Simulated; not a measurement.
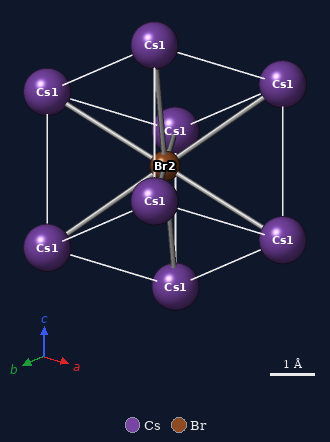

*The structure as given in the input (ball-and-stick view of the cell of the calculation, seen at an oblique angle; atoms are numbered from 1 in the order of the input).*

Run report: CsBr, single-point calculation

CsBr (2 atoms in the cell), computed with DFT, r2SCAN, PAW with the program's default frozen-core files, scalar-relativistic; levels at fixed fractional wave vectors of a strained or displaced cell, no spin polarisation.

The structure derives from an entry of the Crystallography Open Database. It belongs to a series of runs on one base structure; here: under 15 GPa. Figures and captions count atoms from 1; the log counts them from 0 in places.

**The input**
```yaml
crystal:
  lattice:
    - [3.81659525723, 0.0, 0.0]
    - [0.0, 3.81659525723, 0.0]
    - [0.0, 0.0, 3.81659525723]
  atoms:
    - { symbol: Cs, position: [0.0, 0.0, 0.0] }
    - { symbol: Br, position: [0.5, 0.5, 0.5] }
kpoints:
  mp_grid: { grid: [6, 6, 6] }
scf:
  occupations: { method: fixed }
  convergence: { dr2_threshold: 1.0e-10 }
hamiltonian:
  xc: r2scan
  pseudopotentials: { kind: paw }
output:
  forces: true
  stress: true
  eigenstates:
    kpoints:
      - [0.0, 0.0, 0.0]
      - [0.0, 0.5, 0.5]
      - [0.5, 0.0, 0.5]
      - [0.5, 0.5, 0.0]
      - [-0.5, -0.5, -0.5]
      - [0.0, -0.5, 0.0]
      - [0.0, 0.0, -0.5]
      - [-0.5, 0.0, 0.0]
  eigenvalues: true
```

Run as:
```bash
dft run input.yaml --threads 1 --pin off --max-ram 3072MiB --backend cpu --events-out ev --progress --plain --runs-dir out
```

**Output**
```
Engine: dft, x86_64-unknown-linux-gnu
Pseudopotentials: kind: paw
Pseudopotential: Cs, paw, valence charge 9, recommended cutoff 500 eV (meta_gga), Cs.paw
Pseudopotential: Br, paw, valence charge 7, recommended cutoff 500 eV (meta_gga), Br.paw
Functional definition: r2SCAN
  parameter k0 = 0.174
  parameter k1 = 0.065
  parameter a1 = 4.9479
  exchange = r2scan_x(k0 = k0, k1 = k1, a1 = a1)
  correlation = r2scan_c
Crystal: 2 atoms, lattice volume = 55.594 Å³
Basis set: ecut = 500 eV, 1365 PW (Γ), exchange–correlation on 120×120×120 points (64 copies of the dense FFT grid, shifted against one another)
Bands: 12, of which v1, the nominal top of the filled ones, is band 8 counted from 1 (7 counted from 0)
Symmetry: 48 space group operations
Space group: Pm-3m (ITA 221), of the structure as read, at distance tolerance 3.8e-5 Å
k-points: 20 of 216
Non-local potential: Cs, projectors of the file, l = 0: 3, l = 1: 2, l = 2: 2, l = 3: 2
Non-local potential: Br, projectors of the file, l = 0: 2, l = 1: 2, l = 2: 2
PAW form: soft (Blöchl's): semilocal exchange-correlation on the pseudo side does not see the compensation charge
PAW frozen core: Cs, regenerated for the run's functional (the file was generated under x = pbe(κ = 0.804, μ = 0.2195149727645171), c = pbe(β = 0.06672455060314922))
PAW frozen core: Br, regenerated for the run's functional (the file was generated under x = pbe(κ = 0.804, μ = 0.2195149727645171), c = pbe(β = 0.06672455060314922))
PAW one-centre angular grid: Cs, 302 points (default); XC on 160 Gauss nodes
PAW one-centre angular grid: Br, 302 points (default); XC on 160 Gauss nodes
Initial density: superposition of atomic densities (neutral atoms: chi_scale 0, normalization atom), corrected by the library's trained network
Initial wavefunctions: pseudopotential atomic-orbital guess
Functional: x = r2scan, c = r2scan; τ floored in thin density (d = 2e-4 eV/Å³)
SCF iter   1: F=—  HF=-8481.991897 eV  |F-HF|=—  |Δ(HF+E_count)|=         —  Δρ=3.07e-3  dr2=6.99e-3  dr2_τ=6.59e-3  ethr=1.77e-3  ⟨swp⟩=5.9  Hψ=1401  notcnv=0  defer=33
preconditioner: auto → none  [insulator: Δε(μ)=4.600 eV  Ē_g=13.384 eV  n_scr=6 (ndim 8)  ℏωp=18.6 eV  f_vac=0.000  ε∞_Penn≈2.9]
SCF iter   2: F=—  HF=-8482.024350 eV  |F-HF|=—  |Δ(HF+E_count)|=   3.25e-2  Δρ=1.26e-3  dr2=4.54e-4  dr2_τ=9.58e-5  ethr=4.37e-5  ⟨swp⟩=2.8  Hψ=628  notcnv=0  defer=38
SCF iter   3: F=—  HF=-8482.024558 eV  |F-HF|=—  |Δ(HF+E_count)|=   2.09e-4  Δρ=4.46e-4  dr2=5.97e-5  dr2_τ=6.92e-6  ethr=2.83e-6  ⟨swp⟩=2.0  Hψ=412  notcnv=0  defer=38
SCF iter   4: F=—  HF=-8482.024594 eV  |F-HF|=—  |Δ(HF+E_count)|=   3.53e-5  Δρ=4.52e-5  dr2=5.91e-7  dr2_τ=1.21e-7  ethr=3.73e-7  ⟨swp⟩=2.2  Hψ=391  notcnv=0  defer=35
SCF iter   5: F=—  HF=-8482.024593 eV  |F-HF|=—  |Δ(HF+E_count)|=   2.04e-7  Δρ=6.15e-6  dr2=1.11e-8  dr2_τ=1.49e-9  ethr=3.70e-9  ⟨swp⟩=2.4  Hψ=377  notcnv=0  defer=5
SCF iter   6: F=—  HF=-8482.024593 eV  |F-HF|=—  |Δ(HF+E_count)|=   2.17e-8  Δρ=7.40e-7  dr2=4.62e-10  dr2_τ=8.45e-11  ethr=6.91e-11  ⟨swp⟩=2.0  Hψ=399  notcnv=0  defer=5
SCF iter   7: F=-8482.024593 eV  HF=-8482.024593 eV  |F-HF|=0.00e0  |Δ(HF+E_count)|=  3.37e-10  Δρ=1.67e-7  dr2=1.63e-11  dr2_τ=1.21e-12  ethr=1.00e-12  ⟨swp⟩=7.4  Hψ=1529  notcnv=0
SCF 1 converged in 7 iterations: F = -8482.024593 eV  dr2 = 1.63e-11
  greatest PAW one-centre occupation: 0.914 electrons in one spin orbital (limit 2), on the Cs atom at site 0 (counted from 0), in its partial waves of l = 0
NSCF: frozen V_eff on 8 k-points
SCF converged after 7 iterations
Free energy (F): -8482.024593 eV
Harris-Foulkes:  -8482.024593 eV  (|F-HF|=0.00e0)
Internal energy: -8482.024593 eV  (E = F + TS)
E sigma→0 (E₀):  -8482.024593 eV
Fermi energy:    6.610923 eV
--- Per-component energies (eV) ---
  E_band       = -8.330210
  E_kinetic    = 285.309373
  E_local      = -281.182485  (includes V_loc(G=0)·N_el)
  E_nonlocal   = 100.219847
  E_hartree    = 81.972329
  E_xc         = -418.255739
  E_vxc        = -258.163627  (∫ρ·V_xc dr)
  E_paw        = -7363.549885  (= ΣΔE_a)
  E_vpaw       = -30.366441  (= ΣTr[D̂ρ^β])
  E_aug_tail   = -0.000000  (compensation charges beyond the density's cutoff)
  E_vtau       = 11.908439  (kinetic-family band-sum trace: ∫τ·v_τ [+ j·A + Jᵃ·Aᵃ] dr)
  E_ewald      = -886.429718
  E_core_change = -0.108314  (= ΣΔE_core)
  E_smearing   = -0.000000  (= −TS)
  E_closure    = 0.000000  (closes the sum)
  Σ components = -8482.024593   (vs F -8482.024593, Δ=0.00e0)
--- Forces (eV/Å), atoms counted from 1 ---
  atom   1  Cs    -0.00000000     0.00000000    -0.00000000
  atom   2  Br     0.00000000     0.00000000    -0.00000000
  max |Σ_I F_I| component: 1.22e-30 eV/Å
--- Stress (GPa, compression-positive) ---
       14.990795      -0.000000       0.000000
        0.000000      14.990795       0.000000
        0.000000       0.000000      14.990795
  P = ⅓ Tr σ = 14.9908 GPa (149.908 kbar)
--- Band table (eV; the first three rows and the last of 20) ---
  k-point 0: bands = ["-13.7736", "-6.9200", "0.2605", "0.2605", "0.2605", "6.6109", "6.6109", "6.6109", "11.1468", "11.1468", "13.8438", "17.2493"]
  k-point 1: bands = ["-13.7110", "-6.9963", "0.0879", "0.3522", "0.3522", "5.9032", "6.4274", "6.4274", "11.3937", "12.1704", "14.7624", "17.0365"]
  k-point 2: bands = ["-13.5791", "-7.1693", "-0.1457", "0.5517", "0.5517", "4.7609", "6.0413", "6.0413", "12.0829", "14.5742", "15.9146", "16.4387"]
  k-point 19: bands = ["-13.1599", "-6.6049", "-0.5880", "-0.5880", "-0.5880", "4.0742", "4.0742", "4.0742", "17.4427", "17.4427", "17.4427", "18.4468"]
```

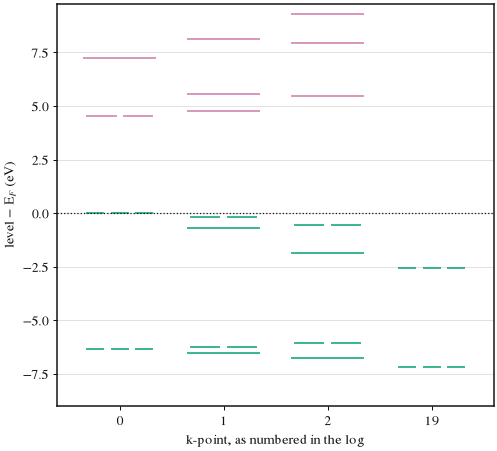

*Kohn–Sham levels near the Fermi level (dotted) at the few k-points that the log prints; levels within 0.02 eV of each other stand side by side.*

Among these points the highest filled and lowest empty levels are 4.54 eV apart, which is the gap on the mesh.

**Results in brief**

```json
{"quantity": "outcome", "value": "converged"}
{"quantity": "space group (tolerance 0.01 Å)", "value": "Pm-3m (221)"}
{"quantity": "electrons treated", "value": "16"}
{"quantity": "free energy", "value": "−8482.0246 eV"}
{"quantity": "Fermi energy", "value": "6.611 eV"}
{"quantity": "gap on the k-point mesh", "value": "4.54 eV"}
{"quantity": "pressure", "value": "14.99 GPa"}
{"quantity": "largest force (length of the vector)", "value": "under 0.001 eV/Å"}
{"quantity": "hardware", "value": "1 thread of Intel Xeon (Granite Rapids), 64 GiB of memory available, shared host"}
{"quantity": "wall time", "value": "2 s"}
{"quantity": "peak memory", "value": "0.44 GiB"}
```

**Notes**

The cell is under a pressure of 15.0 GPa at this level, so it is not at its equilibrium volume.
